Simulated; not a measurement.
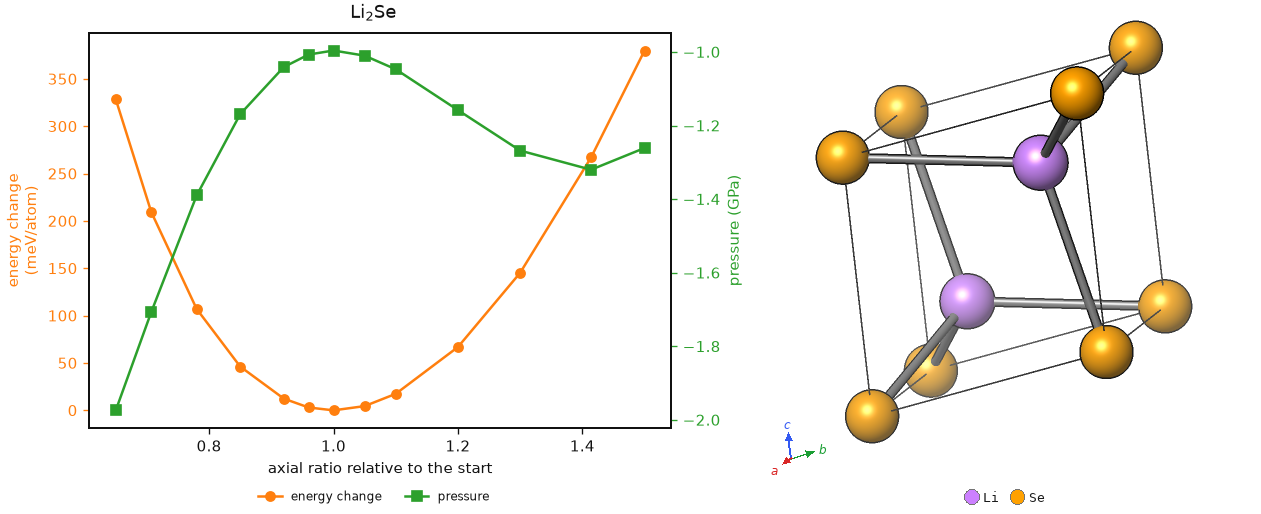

Method: deformation of a crystal at fixed volume, lengths along the axis scaled against those across it, fractional coordinates fixed, by plane-wave density functional theory with PAW datasets, free energies less that of the undisturbed cell, pressure positive in compression; scalar-relativistic. Level: PBEsol, no spin polarisation.

| setting | value |
| --- | --- |
| wave cutoff | 420 eV |
| k mesh | 8×8×8 |
| occupations | Gaussian |
| smearing width | 0.05 eV |
| k shift | (0, 0, 0) (mesh steps) |
| start | as given |
| path | tetragonal |
| axis direction | (0, 0, 1) (Cartesian unit vector) |

The given structure:
```xyz
3
Lattice="0.0000 3.0025 3.0025 3.0025 0.0000 3.0025 3.0025 3.0025 0.0000" Properties=species:S:1:pos:R:3 pbc="T T T"
Li    1.5012    1.5012    1.5012
Li    4.5038    4.5038    4.5038
Se    0.0000    0.0000    0.0000
```

Caption: Energy change and pressure against relative axial ratio for Li₂Se, space group Fm-3m (No. 225). The cell is drawn beside the plot.

The energy change is 329 meV/atom at relative axial ratio 0.650 and 380 meV/atom at 1.500; the lowest computed point is at relative axial ratio 1.000 (0 meV/atom), in a single well. The pressure goes from −1.974 GPa at relative axial ratio 0.650 to −1.261 GPa at 1.500, not monotonically, with a high of −0.996 GPa at 1.000.

Caveats: reference crystal is not relaxed.

Run times: 13 of the runs behind this (PBEsol single point; inputs of 3 atoms) needed 1 to 1.9 s of wall time each (median 1.6 s), on one thread (processor not recorded). The program was a development build.
